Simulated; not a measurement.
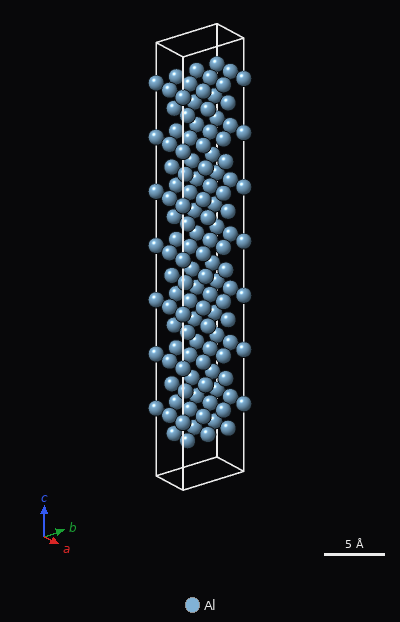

**Figure 1.** The structure as given in the input (spheres-only view of the 2 × 3 repeat of the cell, with the vacuum cut short, seen slightly off an axis). An atom can appear more than once, as a periodic image.

Single-point calculation of Al

The run: single-point calculation of Al (slab, 14 atoms in the cell). Method and program: DFT PBE, scalar-relativistic, plane waves, PAW, no spin polarisation.

The structure derives from a Materials Project entry. It belongs to a series of runs on one base structure; here: repeats removed: -1.

## Input file
```yaml
crystal:
  lattice:
    - [2.854322333, 0.0, 0.0]
    - [-1.4271611665, 2.471915651, 0.0]
    - [0.0, 0.0, 45.4953759026]
  atoms:
    - { symbol: Al, position: [0.3333333333, 0.6666666667, 0.1648519185] }
    - { symbol: Al, position: [0.0, 0.0, 0.2164131618] }
    - { symbol: Al, position: [0.6666666667, 0.3333333333, 0.2679744051] }
    - { symbol: Al, position: [0.0, 0.0, 0.3195356484] }
    - { symbol: Al, position: [0.3333333333, 0.6666666667, 0.3710968917] }
    - { symbol: Al, position: [0.0, 0.0, 0.422658135] }
    - { symbol: Al, position: [0.6666666667, 0.3333333333, 0.4742193783] }
    - { symbol: Al, position: [0.0, 0.0, 0.5257806217] }
    - { symbol: Al, position: [0.3333333333, 0.6666666667, 0.577341865] }
    - { symbol: Al, position: [0.0, 0.0, 0.6289031083] }
    - { symbol: Al, position: [0.6666666667, 0.3333333333, 0.6804643516] }
    - { symbol: Al, position: [0.0, 0.0, 0.7320255949] }
    - { symbol: Al, position: [0.3333333333, 0.6666666667, 0.7835868382] }
    - { symbol: Al, position: [0.0, 0.0, 0.8351480815] }
basis:
  ecutwfc: 420
kpoints:
  mp_grid: { grid: [12, 12, 1] }
hamiltonian:
  xc: pbe
scf:
  occupations: { method: gaussian, width: 0.1 }
output:
  forces: true
  stress: true
  eigenvalues: true
  write_density: true
  write_potential: true
  elf: true
  volumetric_format: npy
efield:
  axis: 3
  dipole_correction: true
  ramp_width: 0.04
```

Hardware: 1 thread of AMD EPYC 7571, 32 GiB of memory available, shared host.

Command:
```bash
dft run input.yaml --threads 1 --pin off --max-ram 2560MiB --backend cpu --events-out ev --progress --plain --runs-dir out
```

## The program's output
```
Engine: dft, x86_64-unknown-linux-gnu
Pseudopotentials: kind: paw
Pseudopotential: Al, paw, valence charge 3, recommended cutoff 420 eV (normal), Al.paw
Functional definition: PBE
  parameter kappa = 0.804
  parameter beta = 0.06672455060314922
  exchange = pbe_x(kappa = kappa, mu = beta*pi^2/3)
  correlation = pbe_c(beta = beta)
Crystal: 14 atoms, lattice volume = 320.999 Å³
Basis set: ecut = 420 eV, 6321 PW (Γ), exchange–correlation on 40×40×640 points (8 copies of the dense FFT grid, shifted against one another)
Bands: 35, of which v1, the nominal top of the filled ones, is band 21 counted from 1 (20 counted from 0)
Symmetry: 6 space group operations
Space group: P3m1 (ITA 156), of the structure as read, at distance tolerance 6.8e-5 Å
k-points: 19 of 144 (time reversal used)
Non-local potential: Al, projectors of the file, l = 0: 2, l = 1: 2, l = 2: 1
PAW form: soft (Blöchl's): semilocal exchange-correlation on the pseudo side does not see the compensation charge
PAW one-centre angular grid: Al, 110 points (default); XC on 64 Gauss nodes
Initial density: superposition of atomic densities (neutral atoms: chi_scale 0, normalization atom), corrected by the library's trained network
Initial wavefunctions: pseudopotential atomic-orbital guess
Functional: x = pbe(κ = 0.804, μ = 0.2195149727645171), c = pbe(β = 0.06672455060314922)
SCF iter   1: F=—  HF=-7524.154885 eV  |F-HF|=—  |Δ(HF+E_count)|=         —  Δρ=1.61e-3  dr2=3.44e-1  ethr=1.77e-3  p=0.000 e·Å  D=1.52e-5 V/Å  ΔV_dip=-0.00 eV  dr2_dipole=4.23e-3  V_vac-E_F(+/−)=4.07/4.07 eV  ⟨swp⟩=12.3  Hψ=4765  notcnv=0  defer=14
efield: sawtooth ramp at fractional position 0.9800 (placed from the atoms, in the widest stretch of the axis that holds none; the zero of the levels goes with the place), width 0.0400; the density the first Hamiltonian is built on has a dipole p = 0.000 e·Å; the dipole correction subtracts the counter field D = 1.52e-5 V/Å, which shifts the + side's vacuum level by -0.00 eV against the − side's; the planar-averaged density in the ramp window peaks in size at 6.1e-5 e/Å³
preconditioner: auto → LDOS  [metal: Δε(μ)=0.007 eV  Ē_g=7.056 eV  σ=0.100 eV  W_gap=0.04  n_scr=28 (ndim 8)  ℏωp=13.4 eV  f_vac=0.232  D(μ)=5.96/eV (n_scr^D=26)  β→1.0]
SCF iter   2: F=—  HF=-7524.148358 eV  |F-HF|=—  |Δ(HF+E_count)|=   6.53e-3  Δρ=5.82e-4  dr2=2.20e-2  ethr=8.19e-4  p=-0.001 e·Å  D=-3.35e-4 V/Å  ΔV_dip=0.02 eV  dr2_dipole=7.53e-3  V_vac-E_F(+/−)=4.03/4.01 eV  ⟨swp⟩=1.5  Hψ=840  notcnv=0  defer=49
SCF iter   3: F=—  HF=-7524.148101 eV  |F-HF|=—  |Δ(HF+E_count)|=   2.56e-4  Δρ=1.33e-4  dr2=7.80e-4  ethr=5.23e-5  p=0.001 e·Å  D=7.20e-4 V/Å  ΔV_dip=-0.03 eV  dr2_dipole=3.97e-5  V_vac-E_F(+/−)=4.06/4.09 eV  ⟨swp⟩=1.5  Hψ=605  notcnv=0  defer=49
SCF iter   4: F=—  HF=-7524.148191 eV  |F-HF|=—  |Δ(HF+E_count)|=   8.93e-5  Δρ=3.42e-5  dr2=3.06e-5  ethr=1.86e-6  p=0.001 e·Å  D=4.58e-4 V/Å  ΔV_dip=-0.02 eV  dr2_dipole=3.96e-6  V_vac-E_F(+/−)=4.06/4.08 eV  ⟨swp⟩=2.3  Hψ=849  notcnv=0  defer=49
SCF iter   5: F=—  HF=-7524.148158 eV  |F-HF|=—  |Δ(HF+E_count)|=   3.29e-5  Δρ=9.93e-6  dr2=1.97e-6  ethr=7.29e-8  p=0.001 e·Å  D=4.57e-4 V/Å  ΔV_dip=-0.02 eV  dr2_dipole=5.78e-7  V_vac-E_F(+/−)=4.06/4.08 eV  ⟨swp⟩=2.4  Hψ=1006  notcnv=0  defer=49
SCF iter   6: F=—  HF=-7524.148158 eV  |F-HF|=—  |Δ(HF+E_count)|=   4.71e-8  Δρ=2.69e-6  dr2=1.06e-7  ethr=4.70e-9  p=0.001 e·Å  D=4.39e-4 V/Å  ΔV_dip=-0.02 eV  dr2_dipole=2.82e-9  V_vac-E_F(+/−)=4.06/4.08 eV  ⟨swp⟩=2.7  Hψ=957  notcnv=0  defer=49
SCF iter   7: F=-7524.148158 eV  HF=-7524.148158 eV  |F-HF|=3.35e-8  |Δ(HF+E_count)|=   1.87e-8  Δρ=8.15e-7  dr2=2.74e-8  ethr=2.38e-10  p=0.001 e·Å  D=4.40e-4 V/Å  ΔV_dip=-0.02 eV  dr2_dipole=9.35e-9  V_vac-E_F(+/−)=4.06/4.08 eV  ⟨swp⟩=29.4  Hψ=6778  notcnv=0
SCF 1 converged in 7 iterations: F = -7524.148158 eV  dr2 = 2.74e-8
  greatest PAW one-centre occupation: 0.467 electrons in one spin orbital (limit 2), on the Al atom at site 13 (counted from 0), in its partial waves of l = 0
```

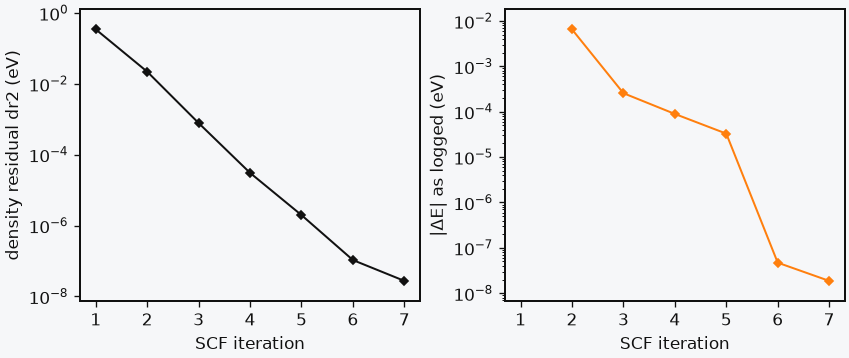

**Figure 2.** Convergence of the self-consistent field: density residual dr2 and size of the energy change against the SCF iteration. The residual falls at every step.

```
WARN: The output density's exchange-correlation potential varies sharply where the density is thin. Do not read a vacuum level from v_tot or v_xc, or from such a field of the output density. On a cell that repeats whose density bears no net charge and no dipole along the vacuum's axis use v_es (v_loc + v_h of the components); under efield.dipole_correction with no amplitude use v_es + v_field, which holds any external_charges[].barrier, or the levels of the report's work_function block, which leave it out; under a non-zero efield.amplitude the vacuum is tilted and has no level; on a cell that repeats and bears such a dipole with no correction it is tilted too, and efield.dipole_correction with no amplitude gives each side of its ramp a level where efield: is served; in a cell that repeats whose density bears a net charge (total_charge, or a fill off its count) it is curved and has none; of a slab under crystal.periodic whose density bears no net charge use v_es, which has a level on each side, short of where the two are joined; of another it falls or rises all the way out and has none; of a slab beside external_charges read slab_vacuum_level instead, which it has where they leave it neutral. The grid or the basis barely resolves most such structure, and the values can differ between equally converged runs; as a rule a tighter scf.convergence.dr2_threshold does not remove it. Where the density itself ripples (under the LDA too) a higher basis.ecutwfc lessens it. The files hold the spikes' plane waves up to the density's cutoff. Files: v_tot_of_output_density and the like, and their columns of v_z.tsv (output.write_potential); v_xc_of_output_density and the like, and their columns of v_comp_z.tsv (output.write_potential_components). Measured: with its Gaussian average of σ = 0.25 Å subtracted twice, the exchange-correlation potential is over 0.1 eV at 63 of the grid points where the equally averaged density (valence and model cores) is under 1e-3 e/Å³, and 0.141 eV at the most among them, at an averaged density of 5.6e-8 e/Å³. The input density's (outcome.potential() and, of a run that writes arrays, v_tot and v_xc) is over 0.1 eV, so measured, at 1 points of its own thin density, 0.106 eV at the most. See output.write_potential in the manual, Limitations
SCF converged after 7 iterations
Free energy (F): -7524.148158 eV
Harris-Foulkes:  -7524.148158 eV  (|F-HF|=3.35e-8)
Internal energy: -7524.117852 eV  (E = F + TS)
E sigma→0 (E₀):  -7524.133005 eV
Entropy (-TS):   -0.030306 eV (-2.165 meV/atom)
Fermi energy:    4.594468 eV
Dipole field:    D = 0.000337 V/Å  (p = 0.000598 e·Å, saw-weighted, corrected)
Work function:   Φ+ = 4.0574 eV   Φ− = 4.0728 eV
Levels:          The Fermi level and band energies are counted from a zero that moves with the ramp; work functions are not
--- Per-component energies (eV) ---
  E_band       = 11.471482
  E_kinetic    = 314.318117
  E_local      = -13169.065252  (includes V_loc(G=0)·N_el)
  E_nonlocal   = 145.161674
  E_hartree    = 6587.142441
  E_xc         = -553.851553
  E_vxc        = -402.134421  (∫ρ·V_xc dr)
  E_paw        = -6542.491668  (= ΣΔE_a)
  E_vpaw       = -51.081168  (= ΣTr[D̂ρ^β])
  E_aug_tail   = -0.000031  (compensation charges beyond the density's cutoff)
  E_efield     = 0.000000  (sawtooth field / dipole correction)
  E_vefield    = 0.000000  (∫n·V_field dr)
  E_ewald      = 5694.668421
  E_smearing   = -0.030306  (= −TS)
  E_closure    = -0.000000  (closes the sum)
  Σ components = -7524.148158   (vs F -7524.148158, Δ=0.00e0)
--- Forces (eV/Å), atoms counted from 1 ---
  atom   1  Al     0.00000000    -0.00000000    -0.00617159
  atom   2  Al     0.00000000     0.00000000     0.05050238
  atom   3  Al     0.00000000     0.00000000    -0.02627611
  atom   4  Al    -0.00000000    -0.00000000     0.03205751
  atom   5  Al     0.00000000    -0.00000000    -0.00681123
  atom   6  Al    -0.00000000     0.00000000    -0.06209101
  atom   7  Al    -0.00000000     0.00000000     0.04366957
  atom   8  Al    -0.00000000    -0.00000000    -0.04001134
  atom   9  Al     0.00000000    -0.00000000     0.04462636
  atom  10  Al     0.00000000    -0.00000000     0.03431568
  atom  11  Al     0.00000000     0.00000000    -0.06247537
  atom  12  Al     0.00000000    -0.00000000     0.04899788
  atom  13  Al     0.00000000    -0.00000000    -0.12559592
  atom  14  Al     0.00000000     0.00000000     0.07527171
  max |Σ_I F_I| component: 8.52e-6 eV/Å
--- Stress (GPa, compression-positive) ---
       -0.432259       0.000000      -0.000000
        0.000000      -0.432259      -0.000000
       -0.000000      -0.000000      -0.246113
  P = ⅓ Tr σ = -0.3702 GPa (-3.702 kbar)
--- Band table (eV; the first three rows and the last of 19) ---
  k-point 0: bands = ["-6.4661", "-6.3536", "-6.1987", "-5.9731", "-5.6834", "-5.3362", "-4.9215", "-4.4486", "-3.9092", "-3.3210", "-2.6679", "-1.9607", "-1.1997", "-0.3605", "0.4054", "1.3502", "2.3061", "3.2942", "4.3110", "5.3429", "6.3616", "7.3130", "8.0158", "8.6912", "8.8663", "10.0221", "10.0603", "11.5719", "11.5813", "13.2473", "13.3101", "15.0517", "15.0720", "15.3496", "15.3496"]
  k-point 1: bands = ["-6.2982", "-6.1857", "-6.0309", "-5.8056", "-5.5162", "-5.1694", "-4.7552", "-4.2827", "-3.7438", "-3.1563", "-2.5038", "-1.7972", "-1.0369", "-0.1971", "0.5627", "1.5084", "2.4633", "3.4499", "4.4650", "5.4947", "6.5117", "7.4628", "8.1724", "8.8454", "9.0211", "10.1671", "10.1974", "11.6724", "11.6960", "12.7508", "12.8402", "12.9179", "13.0306", "13.3281", "13.5370"]
  k-point 2: bands = ["-5.7954", "-5.6832", "-5.5290", "-5.3044", "-5.0159", "-4.6703", "-4.2573", "-3.7864", "-3.2491", "-2.6634", "-2.0129", "-1.3085", "-0.5504", "0.2908", "1.0338", "1.9810", "2.9315", "3.9120", "4.9190", "5.9381", "6.9417", "7.8786", "8.6000", "9.2149", "9.3813", "9.7266", "9.7766", "9.9047", "10.0522", "10.2790", "10.5166", "10.7258", "10.8514", "11.0494", "11.4795"]
  k-point 18: bands = ["1.2670", "1.3695", "1.4156", "1.4160", "1.5052", "1.5188", "1.5213", "1.6535", "1.6694", "1.6979", "1.8615", "1.8700", "1.9331", "2.1162", "2.1277", "2.1624", "2.3991", "2.4211", "2.5736", "2.6888", "2.8219", "3.4503", "3.4657", "3.7364", "3.8334", "3.8714", "4.0989", "4.2255", "4.2966", "4.5890", "4.8237", "5.1760", "5.6690", "5.8257", "6.0445"]
```

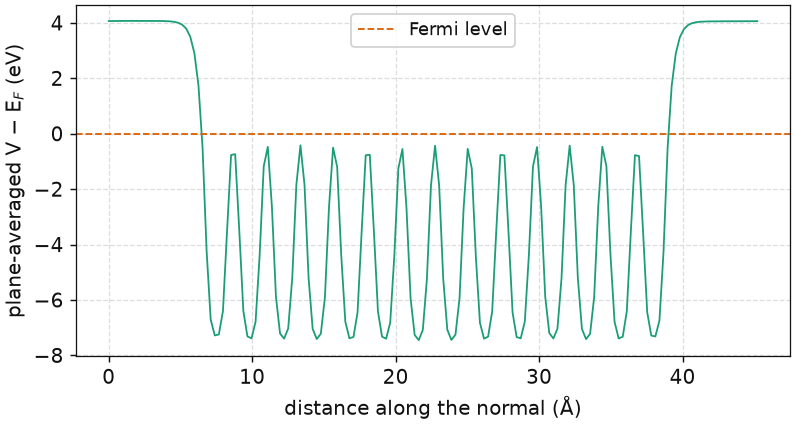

**Figure 3.** Plane average of the electrostatic potential energy of an electron across the cell, from the Fermi level. The vacuum level lies 4.06 eV above the Fermi level.

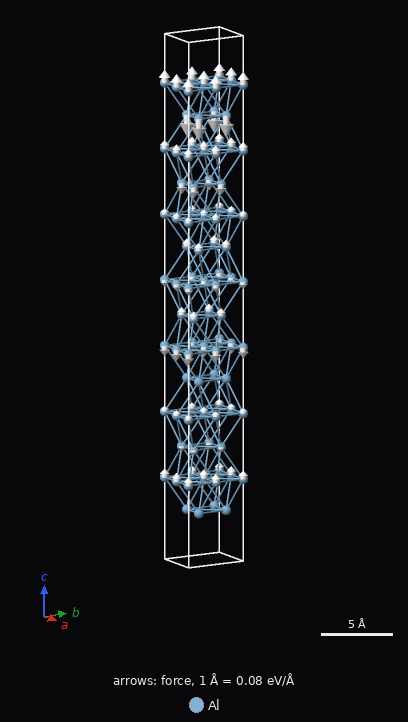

**Figure 4.** Forces on the atoms as white arrows (ball-and-stick view of the 2 × 2 repeat of the cell, with the vacuum cut short, seen slightly off an axis); the smallest are left out. The largest act on Al13 (0.13 eV/Å); Al14 (0.08 eV/Å); Al6, Al11 (0.06 eV/Å); Al2, Al12 (0.05 eV/Å), among others. Atoms are counted from 1 in the order of the input and aren't labelled in the picture. The geometry is not a stationary point of this energy.

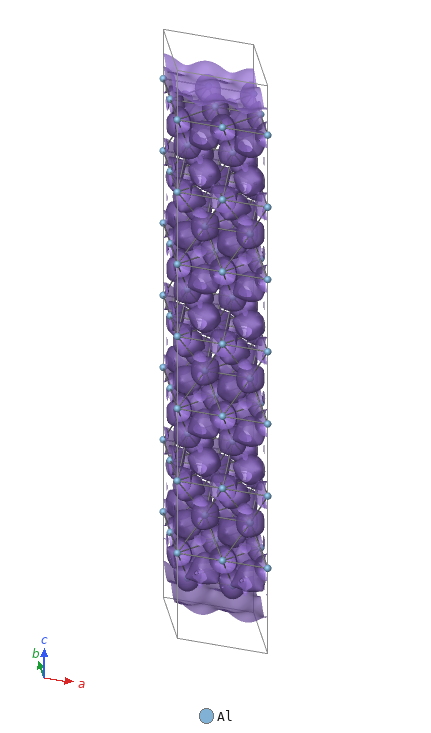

**Figure 5.** Isosurface of the electron localisation function at 0.5 (purple), seen at an oblique angle. Core shells and regions of very low density are left out. Sticks mark near contacts. Values along some short contacts: The fields are those of the smooth PAW valence density.

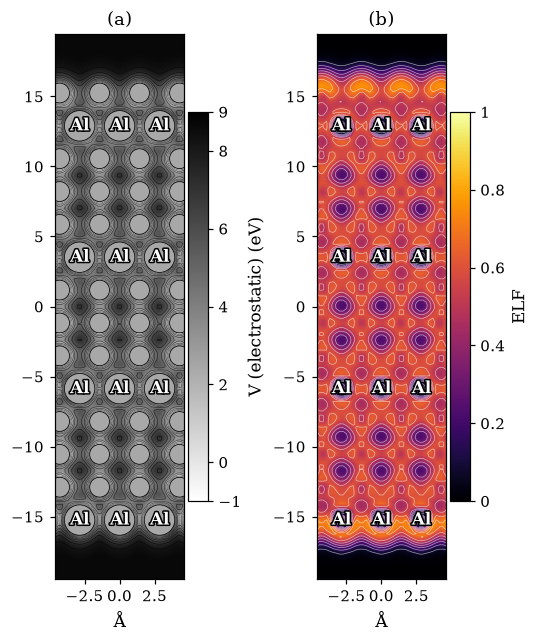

**Figure 6.** (a) electrostatic potential energy of an electron; (b) electron localisation function on the (100) plane of the calculation cell, a cut from vacuum to vacuum. Grey discs, where drawn, cover atomic cores. Atoms in the plane: Al. Al–Al (2.85 Å): the ELF is about 0.70 at the midpoint.

## Summary

| quantity | value |
| --- | --- |
| outcome | converged |
| electrons treated | 42 |
| free energy | −7524.1482 eV |
| work function, top face | 4.06 eV |
| work function, bottom face | 4.07 eV |
| Fermi energy | 4.594 eV |
| gap on the k-point mesh | none (metallic) |
| work function (upper face) | 4.06 eV |
| largest force (length of the vector) | 0.126 eV/Å |
| wall time | 66 s |
| peak memory | 0.56 GiB |

## Remarks

Warnings of the run: the exchange-correlation potential is rough where the density is thin.
